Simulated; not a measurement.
# NaScO$_{2}$: what the fields show

```
Na Sc O
1.0
     3.15430    0.00000    0.00000
    -1.57715    2.73170    0.00000
     0.00000    0.00000   16.18349
Na Sc O
3 3 6
Direct
  0.33333 0.66667 0.16667
  0.00000 0.00000 0.50000
  0.66667 0.33333 0.83333
  0.00000 0.00000 0.00000
  0.66667 0.33333 0.33333
  0.33333 0.66667 0.66667
  0.00000 0.00000 0.26481
  0.66667 0.33333 0.59815
  0.33333 0.66667 0.93148
  0.66667 0.33333 0.06852
  0.33333 0.66667 0.40185
  0.00000 0.00000 0.73519
```

Space group R-3m; changed on purpose from its base cell (volume × 0.97, shape and atoms relaxed); computed pressure about 3 GPa in this cell.

Computed with DFT PBE, scalar-relativistic, plane waves, PAW.

Core electrons are frozen (PAW), and the valence fields are smoothed inside the atomic spheres.

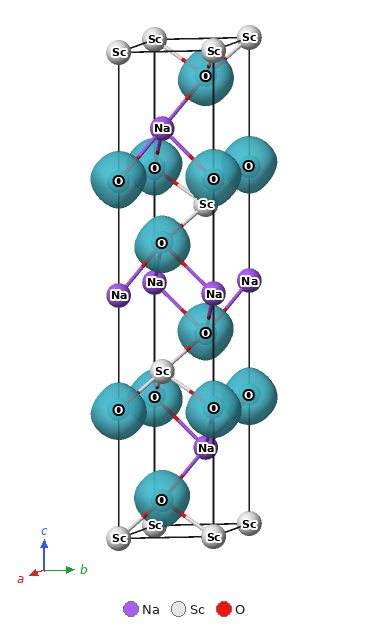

Figure 1. Isosurface of the electron localisation function at 0.7 (cyan), seen slightly off an axis. Core shells and regions of very low density are left out. Sticks mark near contacts.

### Describe the localisation domains.

At this value the surface marks out six regions wrapped around O (the valence shell of each), counted in one cell of 12 atoms. Any copies at cell faces, edges or corners count once. Along the contacts the grid gives the following. Sc–O (2.13 Å): the ELF peaks at about 0.80 in the valence shell of O, 0.6 Å from its nucleus, and is about 0.15 at the midpoint (no localised pair shows between them). Na–O (2.42 Å): the ELF peaks at about 0.85 in the valence shell of O, 0.6 Å from its nucleus, and is about 0.15 at the midpoint; a largely ionic contact.

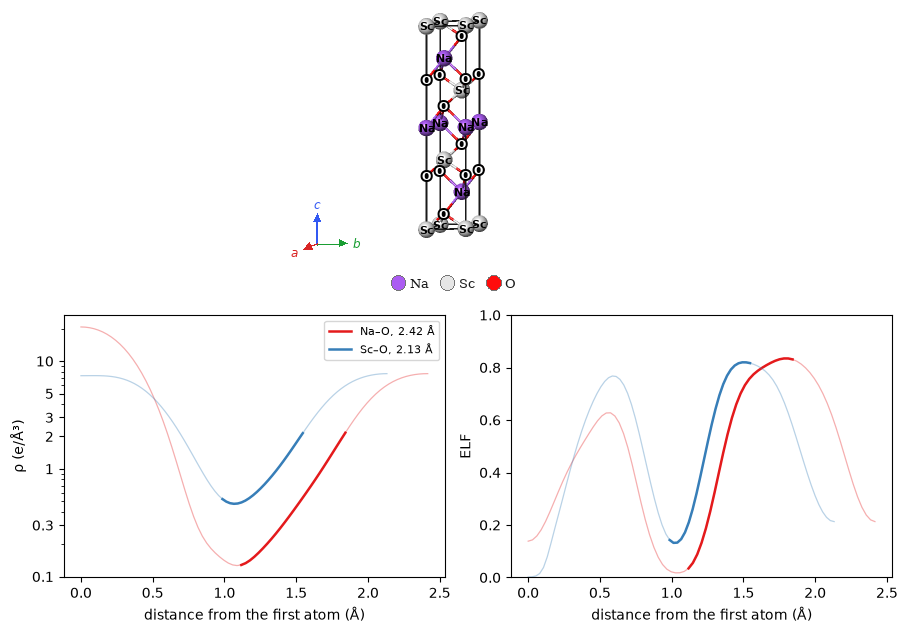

Figure 2. Valence electron density and ELF along straight lines between neighbouring atoms. Thin, pale parts lie inside the atomic spheres. The structure is drawn too.

### Compare the contacts.

Na–O (2.42 Å): the density is about 0.15 e/Å³ at the midpoint; the ELF peaks at about 0.85 in the valence shell of O, 0.6 Å from its nucleus, and is about 0.15 at the midpoint: a closed-shell, largely ionic contact.
Sc–O (2.13 Å): the density is about 0.47 e/Å³ at the midpoint; the ELF peaks at about 0.80 in the valence shell of O, 0.6 Å from its nucleus, and is about 0.15 at the midpoint (no shared electron pair shows on this line).

### Metal or insulator at this level of theory?

It is gapped, with a Kohn–Sham gap of 4.1 eV at the computed k-points (the band edges may lie off the mesh, which would make the gap smaller).

Time and hardware: the PBE fixed-volume relaxation behind this (4 atoms in its input) needed 77 s (wall time) on one thread of Intel Xeon at 2.5 GHz (Skylake/Cascade Lake). Command: `dft run input.yaml --threads 1 --pin off --max-ram 2560MiB --backend cpu --events-out ev --progress --plain --runs-dir out`. The host was shared, and the program was a development build.
